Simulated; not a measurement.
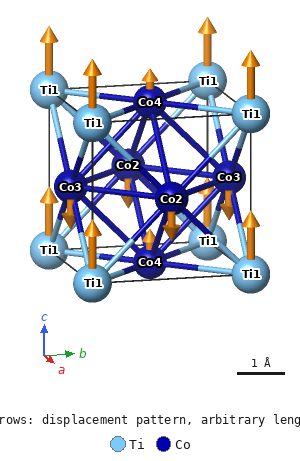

One vibrational mode of crystalline TiCo$_{3}$ at the zone centre. Displacements are drawn as orange arrows; their common scale and sign are arbitrary. A ball-and-stick model of the cell of the calculation, seen slightly off an axis.

All numbers below come from an electronic-structure code, DFT PBEsol, scalar-relativistic, plane waves, PAW. Settings: plane-wave cutoff 420 eV; k-point mesh 12 × 12 × 12; occupations gaussian; smearing width 0.2 eV; collinear spin.

The frequencies depend somewhat on the k-mesh and the smearing.

Describe the mode and give its frequency.

This is the T₁u mode (triply degenerate; one member of the set is drawn) at 293 cm⁻¹, the highest optical level, infrared-active by symmetry. All motion is along c; the kinetic energy is shared as Co 53 %, Ti 47 %. The crystal is a metal, so free carriers screen the infrared response.

Time and hardware: a run of the PBEsol phonon calculation behind this took 2.4 min (wall time) on 2 threads of Intel Xeon 6975P-C (Granite Rapids), with a peak memory of 3.3 GiB. The host was shared with other jobs. The program was a development build.
